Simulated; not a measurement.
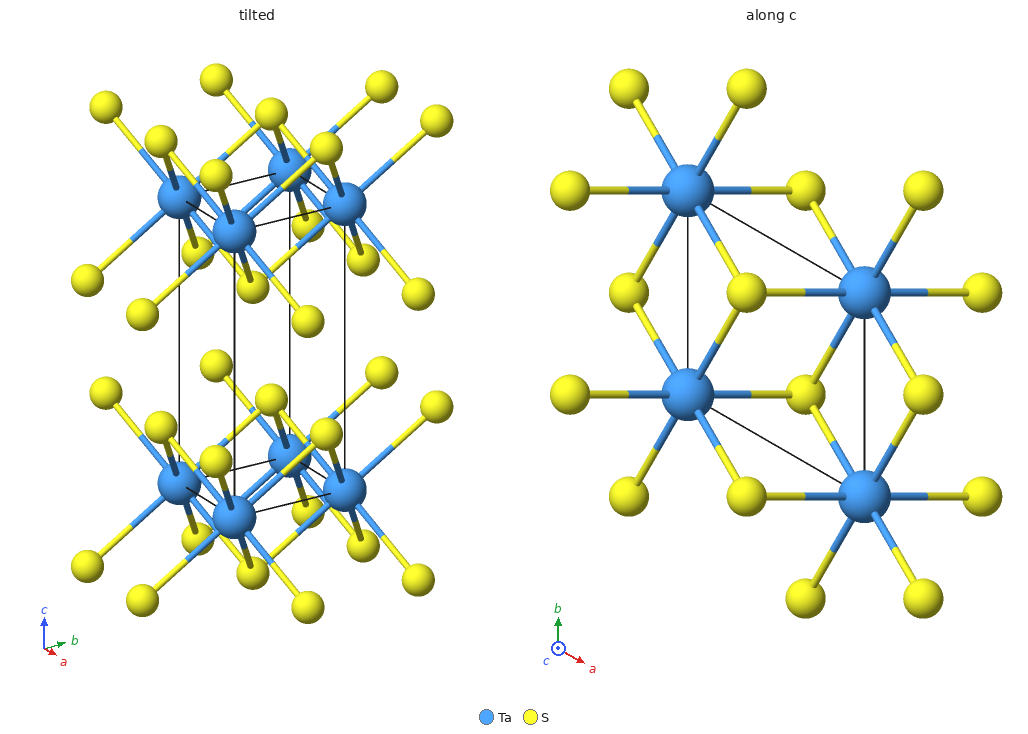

Structure drawing (ball-and-stick), viewed slightly off an axis and along the c axis. The parallelepiped is the conventional unit cell. Some neighbours outside the box are added. Cell: a = 3.33 Å, b = 3.33 Å, c = 5.78 Å, α = 90.00°, β = 90.00°, γ = 120.00°.

It derives from a structure as deposited in the Crystallography Open Database. Earlier steps of the study may have refined or changed the cell and positions. A calculation with the program used it as input.

Question: Notes on the structure:

Answer: The stoichiometry is TaS₂. Space group P-3m1 (No. 164), lattice primitive hexagonal. The structure type is cadmium iodide (CdI₂, 1T) type. Cell content: 1 Ta, 2 S, that is 1 formula unit. Around each Ta lie six S in a distorted octahedral arrangement at about 2.5 Å. About every S there are three Ta in a trigonal pyramidal arrangement at about 2.5 Å. Some metal-metal contacts may not be counted. The contacts within bonding distance build TaS2 layers parallel to (001).

Calculation details: DFT PBE+D3(BJ), scalar-relativistic, plane waves, PAW; a cutoff energy of 420 eV, 12×12×8 k-points, Gaussian smearing of 0.1 eV, no spin polarisation.

Question: Metal, semiconductor or insulator?

Answer: No gap: in this calculation bands cross the Fermi level.

Question: How charged are the atoms, by the Bader scheme?

Answer: Ta +1.82 e; S -0.91 e.

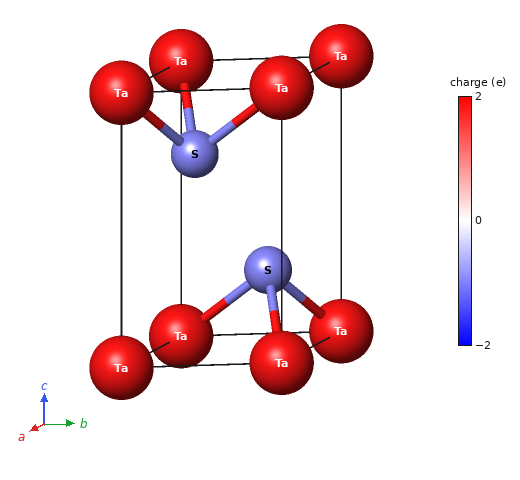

The atoms coloured by those charges. The run's cell of 3 atoms is drawn.

Question: Is this the optimised geometry for these settings?

Answer: Yes. All forces vanish to within 0.01 eV/Å. The pressure is 0.0 GPa, close to zero.

The PBE+D3(BJ) single point behind this (3 atoms in its input) took 43 s on one thread of Arm Neoverse V2, with a peak memory of 0.48 GiB. Command: `dft run input.yaml --threads 1 --pin off --max-ram 2560MiB --backend cpu --events-out ev --progress --plain --runs-dir out`. The host was shared, so the time is rough. The program was a development build.
